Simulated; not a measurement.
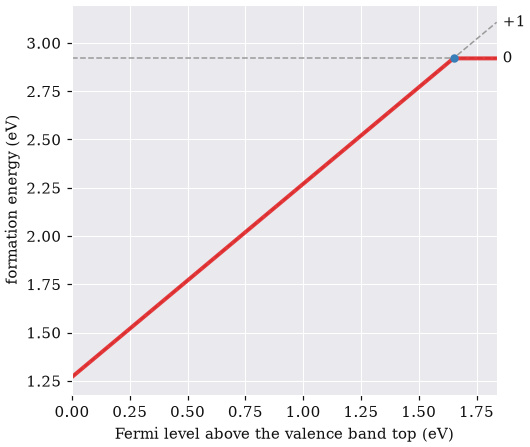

Calculation: charge states of a point defect in a periodic supercell, each relaxed, energies over the elements' standard states with the Fermi level at the host's valence band top, point-charge and potential alignment terms added, no band filling term, levels over that top; plane waves with PAW datasets; energies extrapolated to zero smearing. Level: PBEsol, allowed.

```tsv
setting	value
host atoms in supercell	32
wave cutoff	420 eV
k mesh	2×2×2
occupations	Gaussian
smearing width	0.01 eV
k shift	(0.5, 0.5, 0.5) (mesh steps)
start displacement	0 Å
defect kind	interstitial
removed element	none
added element	Cu
defect place	(0.5, 0.5, 0.5) (fraction of the host cell vector)
host gap	1.837 eV
static dielectric xx yy zz	(8.56, 8.56, 8.56)
```

Cell as given: a = 3.964 Å, b = 3.964 Å, c = 3.964 Å, α = 60.00°, β = 60.00°, γ = 60.00°; 2 atoms.

Formation energy of each charge state against the Fermi level for interstitial (added Cu) in BeTe. The thick line follows the lowest charge state; the axis spans the host's computed gap.

The stable charge changes at 1.65 eV (+1/0) above the valence band top. Of the charges run, the lowest is +1 at the valence band top, +1 at mid-gap and 0 at the conduction band bottom, 1.84 eV higher. With the Fermi level at mid-gap the formation energy is 2.2 eV against the elements' standard states.

Note: a crossing between the sampled k points may be missed; charged cell in a neutralising background; coarse k mesh; potential alignment in doubt; small supercell; starting moments lost; symmetry that the supercell leaves at the site kept.

Wall-clock times: PBEsol single point (32 atoms), 16 s on 4 threads of Arm Neoverse V1; PBEsol relaxation (2 runs, 33 atoms), 1.9 to 2 min each on 4 threads (processor not recorded). Launch command: `dft run input.yaml --threads 4 --pin off --max-ram 6144MiB --backend cpu --events-out ev --progress --plain --runs-dir out`. This isn't a like-for-like benchmark. Some machines were shared, so the times are rough. The program was a development build.
